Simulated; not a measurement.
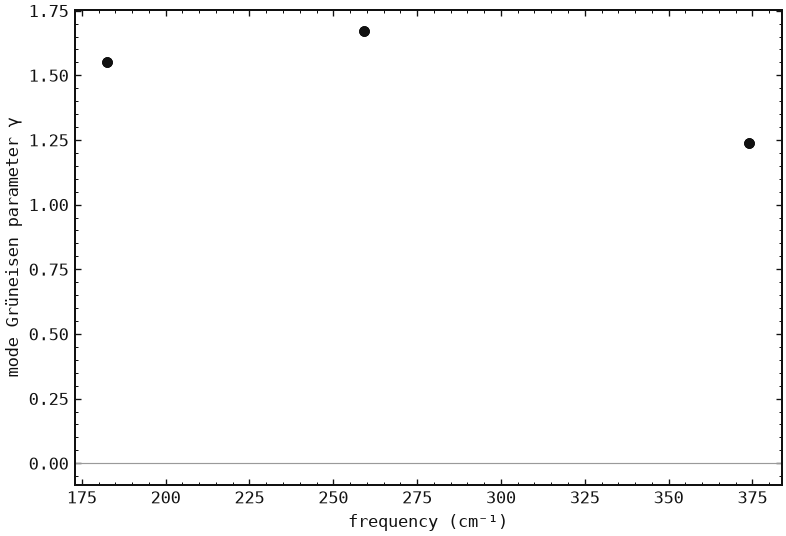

Mode Grüneisen parameters against frequency for LiGa, space group Fd-3m (No. 227).

They run from 1.24 to 1.67; none is negative, so every mode shown stiffens under compression.

How it was computed, with an electronic-structure code: mode Grüneisen parameters, minus d ln(frequency) over d ln(volume), from cells at 0.98 and 1.02 times the rest volume with shape and atoms relaxed, modes matched by rank; plane waves with PAW datasets, Γ-centred k mesh. Level: LDA, no spin polarisation.

wave cutoff 420 eV; k mesh 12×12×12; occupations Fermi–Dirac; smearing width 0.15 eV; phonon method linear response; q mesh 1×1×1.

Structure:
```
CELL_PARAMETERS angstrom
0.00000 3.02751 3.02751
3.02751 0.00000 3.02751
3.02751 3.02751 0.00000
ATOMIC_POSITIONS crystal
Li 0.00000 0.00000 0.00000
Li 0.25000 0.25000 0.25000
Ga 0.50000 0.50000 0.50000
Ga 0.75000 0.75000 0.75000
```

Limits of the calculation: metal sensitive to the k mesh.

Timing: 6 timed runs behind this took 4.7 to 57 s of wall time each (median 36 s), on one thread of Arm Neoverse V2. The hosts were shared with other jobs. The program was a development build.
